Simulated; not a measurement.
# La2NiO4: what the fields show

```
La Ni O
1.0
     3.83796    0.00000    0.00000
     0.00000    3.83796    0.00000
     0.00000    0.00000   12.84388
La Ni O
4 2 8
Direct
  0.00000 0.00000 0.36307
  0.50000 0.50000 0.86307
  0.50000 0.50000 0.13693
  0.00000 0.00000 0.63693
  0.00000 0.00000 0.00000
  0.50000 0.50000 0.50000
  0.00000 0.50000 0.00000
  0.50000 0.00000 0.50000
  0.50000 0.00000 0.00000
  0.00000 0.50000 0.50000
  0.00000 0.00000 0.18073
  0.50000 0.50000 0.68073
  0.50000 0.50000 0.31927
  0.00000 0.00000 0.81927
```

Space group I4/mmm; spin-polarised.

Method: DFT PBE, scalar-relativistic, plane waves, PAW.

In a PAW calculation such maps are meaningful between the atoms, not at the nuclei.

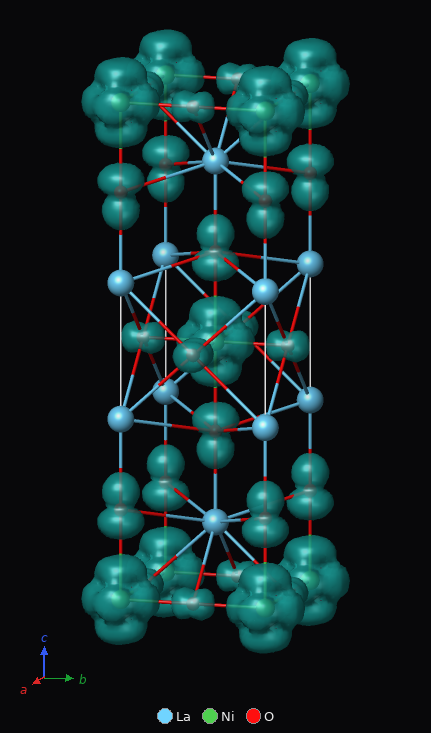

Figure 1. Isosurfaces of the spin density at +0.015 (teal) and −0.015 e/Å³ (pink), seen slightly off an axis. Sticks mark near contacts.

Q: Describe the spin distribution.

A: The largest spin moments sit on Ni: +0.8 μB (×2) in one cell of 14 atoms, with smaller moments on other sites: O (up to +0.07 μB): parallel main moments, as the calculation's own cell holds one site of this kind. The cell of the calculation (7 atoms) carries 1.0 μB of net spin moment.

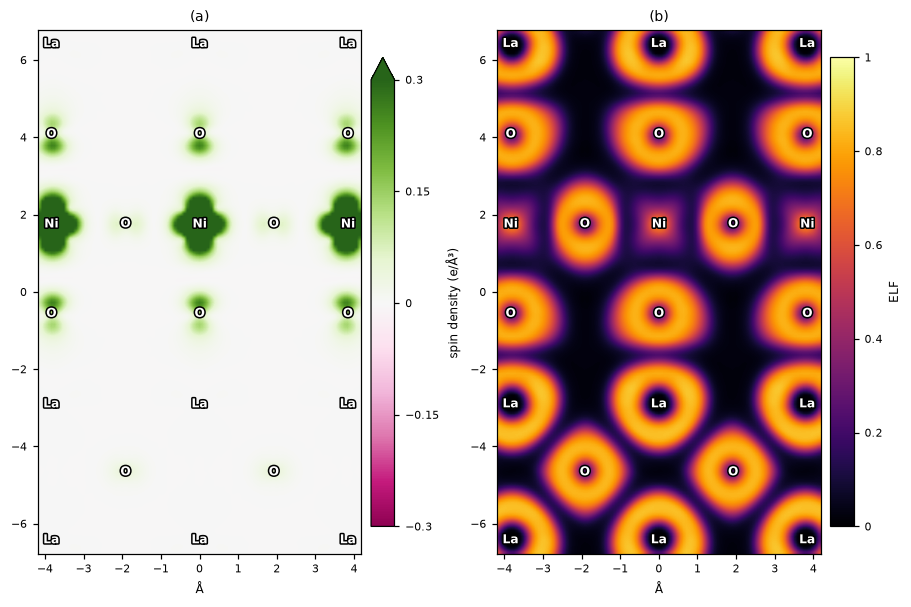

Figure 2. (a) magnetisation density (up minus down); (b) ELF on the (010) plane of the conventional cell.

Q: What does the map show?

A: Atoms in the plane: La, Ni and O. Ni–O (1.92 Å): the ELF peaks at about 0.80 in the valence shell of O, 0.6 Å from its nucleus, and is about 0.20 at the midpoint; no localised pair shows between them. La–O (2.34 Å): the ELF is about 0.30 at the midpoint; no shared electron pair shows on this line. La–O (2.60 Å): the ELF is about 0.15 at the midpoint: no shared electron pair shows on this line. The features right at La and Ni lie inside the PAW spheres, where the map follows smoothed inner orbitals and isn't to be read closely.

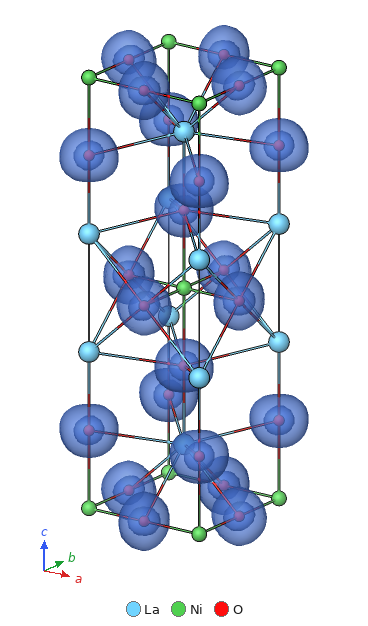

Figure 3. Isosurface of the ELF at 0.75 (blue), seen at an oblique angle. Core shells and regions of very low density are left out. Sticks mark near contacts.

Q: Where are the electrons localised?

A: The surface consists of eight regions wrapped around O (the valence shell of each), counted in one cell of 14 atoms. Regions shared between cells count once.

Q: Does the calculation make it a metal, or give it a gap?

A: It has no gap at the Fermi level in this calculation; for some compounds with open d or f shells that is a failure of the functional, or of the magnetic order tried, and not a property.

The PBE cell relaxation behind this (7 atoms in its input) took 2.1 min (wall time) on 8 threads of Intel Xeon 6975P-C (Granite Rapids), with a peak memory of 1.3 GiB. Command: `dft run input.yaml --threads 8 --pin off --max-ram 14336MiB --backend cpu --events-out ev --progress --plain --runs-dir out`. The host was shared with other jobs. The program was a development build.
